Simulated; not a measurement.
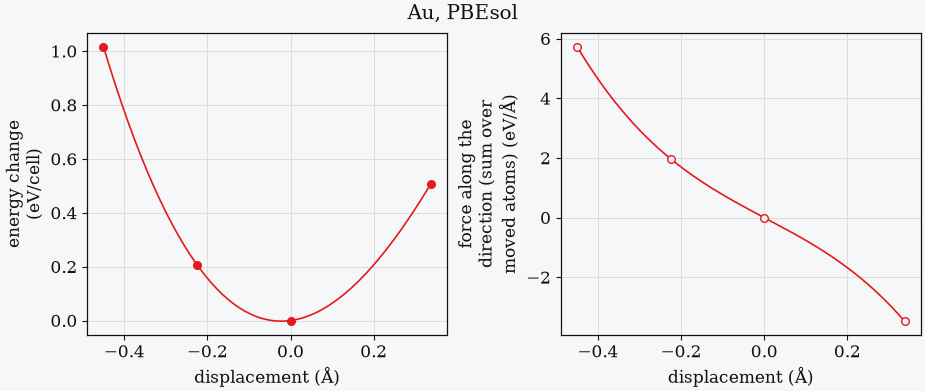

The picture above shows the energy change and force along the direction (sum over moved atoms) against displacement for Au, space group Im-3m (No. 229).

The given structure:
```
CELL_PARAMETERS angstrom
-3.24215 -3.24215 3.24215
3.24215 -3.24215 -3.24215
3.24215 3.24215 3.24215
ATOMIC_POSITIONS crystal
Au 0.50000 0.50000 0.00000
Au 0.00000 0.50000 0.00000
Au 0.50000 0.00000 0.00000
Au 0.00000 0.00000 0.00000
Au 0.50000 0.50000 0.50000
Au 0.00000 0.50000 0.50000
Au 0.50000 0.00000 0.50000
Au 0.00000 0.00000 0.50000
```

Method: one atom of a crystal moved along a line, all else fixed, by plane-wave density functional theory with PAW datasets, free energies less that of the undisturbed cell; scalar-relativistic. Level: PBEsol, no spin polarisation.

- wave cutoff: 420 eV
- k mesh: 14×14×14
- occupations: Gaussian
- smearing width: 0.15 eV
- k shift: (0, 0, 0) (mesh steps)
- start: relaxed
- moved atom: 1
- direction: (0.5774, 0.5774, −0.5774) (Cartesian unit vector)

Does the undistorted structure sit at the bottom of the curve?

Yes: the energy rises on both sides of the starting structure, which is therefore a minimum along this path.

How does the force along the direction (sum over moved atoms) vary with displacement?

It falls from 5.72 eV/Å at displacement −0.4500 Å to −3.47 eV/Å at 0.3375 Å, and changes sign near 0.00 Å.

Timing: 4 of the runs behind this (PBEsol single point; inputs of 8 atoms) took 19 to 85 s of wall time each, on one thread of AMD EPYC 9R45 (Zen 5). Launch command: `dft run input.yaml --threads 1 --pin off --max-ram 2560MiB --backend cpu --events-out ev --progress --plain --runs-dir out`. The hosts were shared, so the times are rough. The program was a development build.
